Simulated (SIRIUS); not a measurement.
System: CdO.

```
Cd O
1.0
     3.64389    0.00000    0.00000
    -1.82195   -3.15571    0.00000
     0.00000    0.00000   -5.72849
Cd O
2 2
Cartesian
  1.8299 -1.0467 -5.6872
  0.0130 -2.0967 -2.8308
  1.8082 -1.0987 -3.5249
  -0.0365 -2.1299 -0.6544
```

Space group P1; a cell that goes back to a database of computed crystals (as listed there, or changed since), not necessarily the ambient phase; not relaxed (largest force 0.5 eV/Å).

Computed with SIRIUS, Kohn-Sham DFT of a periodic cell, PBE, all-electron FP-LAPW.

> Predict the electron density between the atoms.

Cd–O (2.18 Å): ρ at the midpoint is about 0.51 e/Å³.

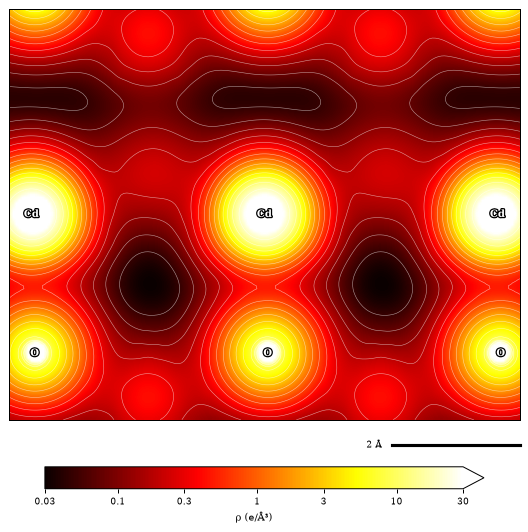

Computed electron density on the (100) plane of the conventional cell. 

Cost: the PBE single point behind this (4 atoms in its input) took 26 min on one thread of Intel Xeon Platinum 8259CL (Skylake/Cascade Lake). The host was shared, so the time is rough.
